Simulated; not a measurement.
## Run report: LaZr5Si6O24, geometry relaxation (part 4 of 4)

The same run, continued: LaZr5Si6O24 (defect cell, 36 atoms in the cell); DFT PBEsol, scalar-relativistic, plane waves, PAW, spin-polarised; cutoff 420 eV, 2×2×2 k-mesh, Gaussian smearing of 0.02 eV, collinear spins. The structure derives from a Materials Project entry. It belongs to a series of runs on one base structure; here: La_Zr, charge +0, atoms relaxed at the host's cell.

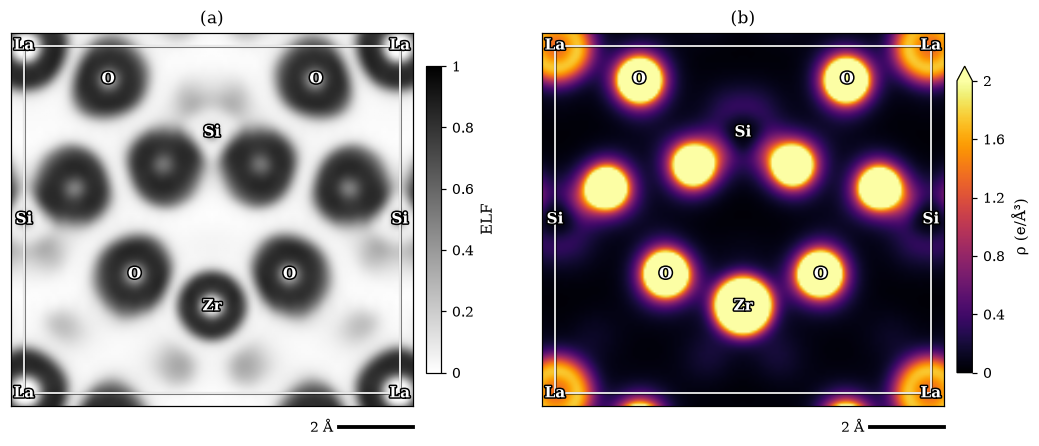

**Figure 1.** (a) ELF; (b) valence pseudo-density on the (110) plane of the calculation cell. The section cuts through La, Zr, Si and O sites. La–O (2.44 Å): ρ is about 0.45 e/Å³ halfway, with its minimum of 0.4 e/Å³ about 1.3 Å from La; the ELF is about 0.25 at the midpoint; no shared pair; the contact is polar. Away from the nuclei the density in this plane falls to 0.03 e/Å³ at its lowest. The strong features right at La and Zr lie inside the PAW spheres (semicore, d or f shells) and say nothing about bonding. In a PAW calculation such maps are meaningful between the atoms, not at the nuclei.

The PBEsol relaxation behind this (36 atoms in its input) took 46 s on 8 threads of Arm Neoverse V1, with a peak memory of 2.2 GiB. The command was `dft run input.yaml --threads 8 --pin off --max-ram 16384MiB --backend cpu --events-out ev --progress --plain --runs-dir out`. The machine was shared with other jobs. The program was a development build.
